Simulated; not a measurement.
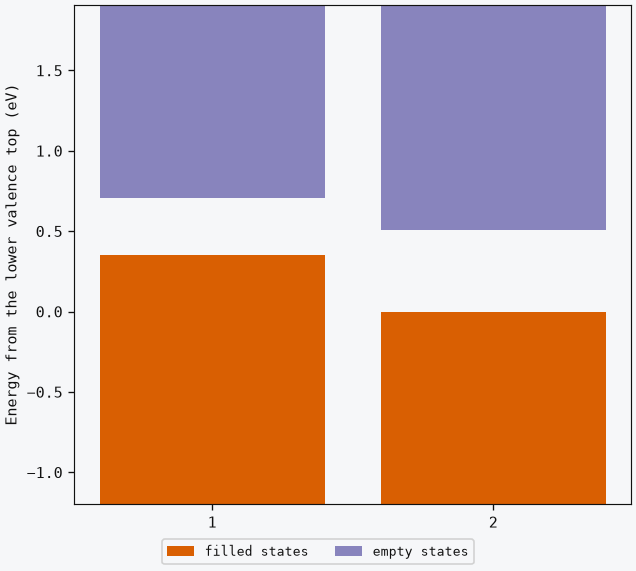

Band line-up at the interface of Ge(111) with a film of Si(111) strained to its plane (in-plane strains 4.2 and 4.2 %); bulk band edges are aligned through the mean electrostatic potential of the relaxed stack. Computed with an electronic-structure code: DFT r2SCAN, scalar-relativistic, plane waves, PAW.

> Which column is which crystal?

1 is Ge and 2 is Si. The gap of Ge is 0.35 eV and that of the strained Si 0.51 eV.

> What are the offsets and the type of line-up?

Going from Ge to Si, the valence top moves by −0.36 eV and the conduction bottom by −0.20 eV. The line-up is type II (staggered): electrons collect in Si and holes in Ge.

Semilocal gaps are too small, which bears most on the conduction side.
